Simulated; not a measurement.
Take the following structure.

```cif
data_structure
_symmetry_space_group_name_H-M 'P 1'
_symmetry_Int_Tables_number 1
_cell_length_a 2.5054
_cell_length_b 4.3380
_cell_length_c 7.1656
_cell_angle_alpha 90.000
_cell_angle_beta 90.000
_cell_angle_gamma 90.000
_cell_volume 77.88
loop_
_atom_site_label
_atom_site_type_symbol
_atom_site_fract_x
_atom_site_fract_y
_atom_site_fract_z
_atom_site_occupancy
C1 C 0.00000 0.16663 0.00000 1
C2 C 0.50000 0.33337 0.00000 1
C3 C 0.00000 0.66663 0.50000 1
C4 C 0.50000 0.83337 0.50000 1
C5 C 0.50000 0.16663 0.50000 1
C6 C 0.00000 0.33337 0.50000 1
C7 C 0.50000 0.66663 0.00000 1
C8 C 0.00000 0.83337 0.00000 1
```

What does this file describe?

The element is carbon. The structure has Fmmm (No. 69) symmetry and a face-centred orthorhombic lattice. The cell holds eight atoms. The coordination shell of C holds three C in a trigonal planar arrangement at 1.45 Å. The contacts within bonding distance build C layers parallel to (001).

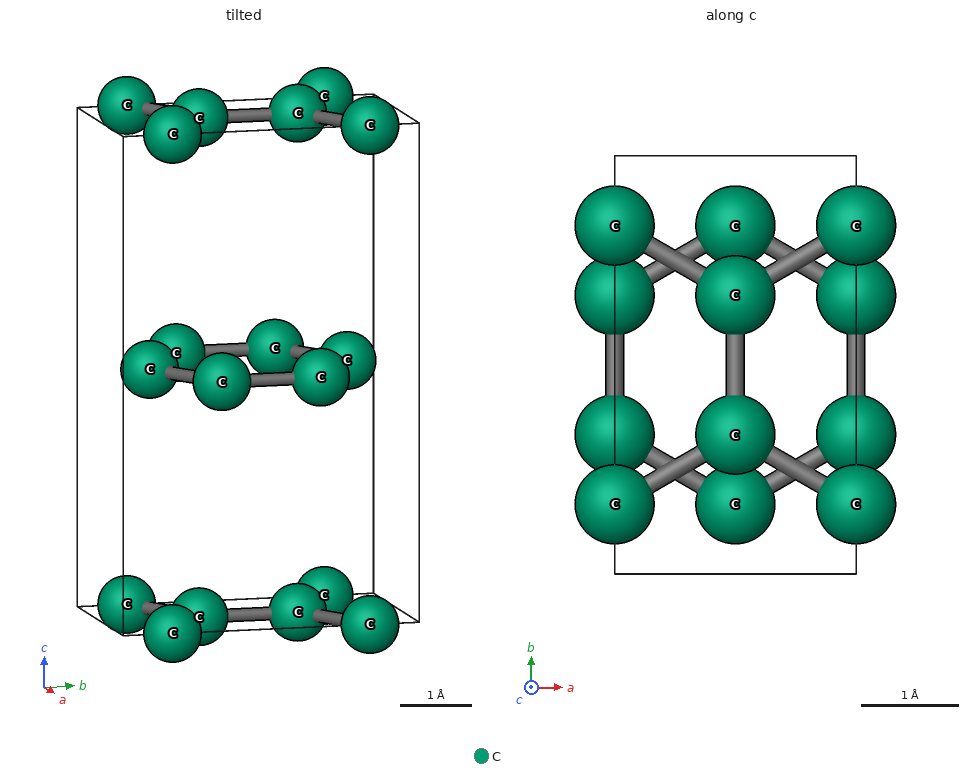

Ball-and-stick representation of a periodic structure, projected slightly off an axis and along the c axis. The outline marks the conventional unit cell.

The structure comes from a structure listed in the Materials Project. It was relaxed with DFT r2SCAN, scalar-relativistic, plane waves, PAW under a constraint or pressure on the cell, so some stress remains.

At this level of theory the run's own cell isn't at rest (stretched, at -15 GPa), so its distances can differ from those at equilibrium, the more so the softer the solid.

Time and hardware: the r2SCAN cell relaxation behind this (8 atoms in its input) took 2.4 min of wall time on one thread of Intel Xeon Platinum 8488C (Sapphire Rapids), with a peak memory of 0.74 GiB. The command was `dft run input.yaml --threads 1 --pin off --max-ram 2560MiB --backend cpu --events-out ev --progress --plain --runs-dir out`. The host was shared with other jobs. The program was a development build.
